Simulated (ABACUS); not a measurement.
# Energy of BN along an even scaling of the cell

System: BN (4 atoms in the cell).
Method: Kohn-Sham DFT of a periodic cell, PBEsol, PseudoDojo NC SR 0.4.1 PBEsol standard, no spin polarisation (ABACUS 3.10.1).

The 7 runs differ only in the geometry, by an even scaling of the cell at fixed fractional positions. The structure derives from a Materials Project entry.

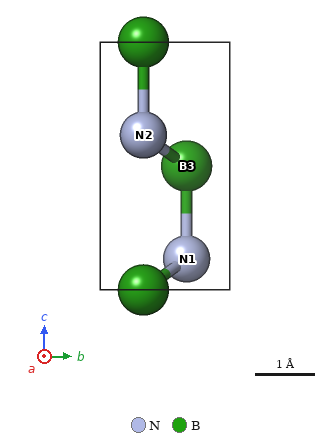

Figure 1. The structure of run 4 (ball-and-stick view of the cell of the calculation, along the a axis; atoms are numbered from 1 in the order of the input). An atom can appear more than once, as a periodic image.

**Input file of run 4**
```
INPUT_PARAMETERS
suffix              BN
calculation         scf
basis_type          pw
pseudo_dir          ./
symmetry            1
dft_functional      pbesol
ecutwfc             84
pseudo_rcut         7
nspin               1
nbands              12
ks_solver           dav
smearing_method     fd
smearing_sigma      0.00367493
scf_thr             1e-08
scf_nmax            100
mixing_type         broyden
mixing_beta         0.7
cal_force           1
cal_stress          1
kpar                4
```

**File STRU of run 4**
```
ATOMIC_SPECIES
N 14.0070 N.upf
B 10.8100 B.upf

LATTICE_CONSTANT
1.8897261246

LATTICE_VECTORS
2.5539396017 0.0000000000 0.0000000000
-1.2769698009 2.2117765748 0.0000000000
0.0000000000 0.0000000000 4.2268550000

ATOMIC_POSITIONS
Direct

N
0.0
2
0.3333333333 0.6666666667 0.1252760000 1 1 1
0.6666666667 0.3333333333 0.6252760000 1 1 1

B
0.0
2
0.3333333333 0.6666666667 0.4997240000 1 1 1
0.6666666667 0.3333333333 0.9997240000 1 1 1
```

**File KPT of run 4**
```
K_POINTS
0
Gamma
12 12 6 0 0 0
```

Command:
```bash
OMP_NUM_THREADS=1 mpirun -np 4 abacus > log
```

Lattice vectors (Å) and fractional positions of run 4:
```
   2.553940    0.000000    0.000000
  -1.276970    2.211777    0.000000
   0.000000    0.000000    4.226855
N   0.333333  0.666667  0.125276
N   0.666667  0.333333  0.625276
B   0.333333  0.666667  0.499724
B   0.666667  0.333333  0.999724
```

Run 6 differs from it as follows:
```diff
-2.5539396017 0.0000000000 0.0000000000
--1.2769698009 2.2117765748 0.0000000000
-0.0000000000 0.0000000000 4.2268550000
+2.5875479243 0.0000000000 0.0000000000
+-1.2937739622 2.2408822359 0.0000000000
+0.0000000000 0.0000000000 4.2824778918
```

**Results, with one run withheld**

| run | volume per atom (Å³) | free energy per atom, from the lowest run given (meV) | pressure (GPa) | gap on the mesh (eV) |
| --- | --- | --- | --- | --- |
| 1 | 5.611 | 16.26 | 20.05 | 4.94 |
| 2 | 5.730 | 4.84 | 10.77 | 4.97 |
| 3 | 5.850 | 0.00 | 2.34 | 5.01 |
| 4 | 5.969 | 1.16 | −5.33 | 5.04 |
| 5 | 6.088 | 7.77 | −12.31 | 5.06 |
| 6 | 6.208 | ? | ? | ? |
| 7 | 6.327 | 35.44 | −24.43 | 5.11 |

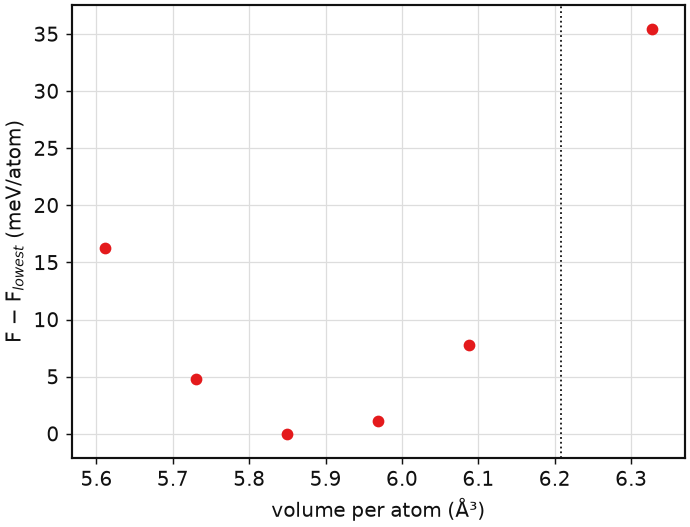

Figure 2. Free energy per atom of the runs given; the dotted line marks run 6.

Estimate the energy of run 6 from the others.

A cubic polynomial in V^(−2/3) (the Birch–Murnaghan form), fitted to the 6 runs given, misses them by at most 0.01 meV per atom. With x = V^(−2/3) − 0.30553 Å⁻², it reads F = 0.016872 − 430.71 x + 1.6967e+05 x² − 68687 x³ (meV per atom). At run 6 it gives 19.41 meV per atom, and the run itself gives 19.35. The slope of the fit gives a pressure −dF/dV of −18.67 GPa there, and the run prints −18.66 GPa. The fit has its minimum at 5.885 Å³ per atom, where V d²F/dV² gives 386 GPa. Cell shape and fractional positions are held, so this is the stiffness under even scaling; the relaxed bulk modulus wasn't computed. The gap on the mesh goes, without turning, from 4.94 eV in run 1 to 5.11 eV in run 7; run 6 has 5.09 eV. These are gaps of this functional on this mesh, which can miss the band edges; they aren't the measured gap.

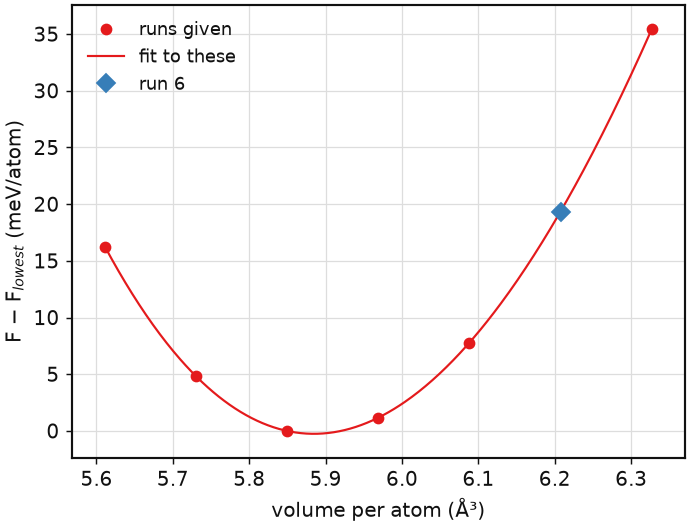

Figure 3. The fit and the withheld run.

**Some lines of the output (run 6)**
```
[...]
                          Volume (Bohr^3) = 167.571
                             Volume (A^3) = 24.8314
 E_Fermi        0.7740762195         10.5318472719
 E_Fermi        1.0167739912         13.8339198587
 E_Fermi        0.8496263886         11.5597600561
 E_Fermi        0.8582844126         11.6775585162
 E_Fermi        0.8582825697         11.6775334419
 E_Fermi        0.8584239428         11.6794569211
 E_KS(sigma->0) -53.4777325545       -727.6018788619
 E_Fermi        0.8584162066         11.6793516649
 final etot is -727.60187886 eV
 EFERMI = 11.679351665 eV
 TOTAL-PRESSURE: -186.588257 KBAR
 !FINAL_ETOT_IS -727.6018788619379620 eV
```

Run times: 7 timed runs behind this (PBEsol equation of state; inputs of 4 atoms) needed 13 to 25 s of wall time each (median 25 s), on 4 MPI ranks of Intel Xeon Platinum 8175M (Skylake/Cascade Lake). The hosts were shared, so the times are rough.
